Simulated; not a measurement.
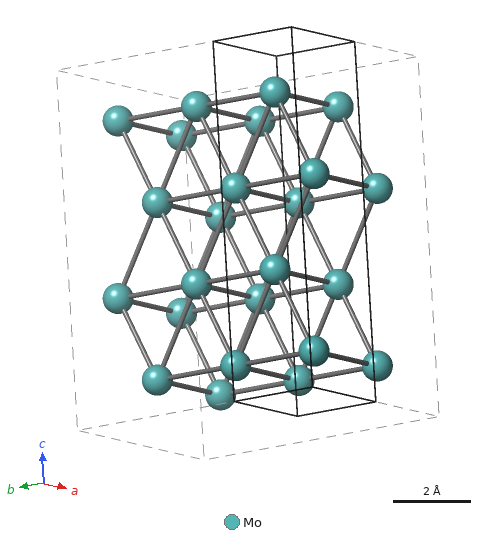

Shown here is a ball-and-stick view of the crystal, taken from a general direction. Shown are 2×3×1 repeats of the conventional unit cell, one of them outlined in solid lines. Cell: a = 2.492 Å, b = 2.742 Å, c = 9.536 Å, α = 90.00°, β = 95.00°, γ = 90.00°.

State composition, symmetry and coordination.

- The element is molybdenum.
- The structure has P2_1/m (No. 11) symmetry and a primitive monoclinic lattice.
- The cell holds four atoms.
- Within bonding distance, the neighbour counts come to Mo 6 to 8 (mean 7.0). Some metal-metal contacts may not be counted.

The structure comes from a structure listed in the Materials Project. The cell was then strained or its atoms displaced on purpose. A calculation with the program used it as input.

At this level of theory the run's own cell isn't at rest (forces up to 0.9 eV/Å), so its distances can differ from those at equilibrium, the more so the softer the solid.

Time and hardware: the PBEsol single point behind this (4 atoms in its input) needed 34 s of wall time on 2 threads of Arm Neoverse V2, with a peak memory of 1.4 GiB. The host was shared, so the time is rough. The program was a development build.
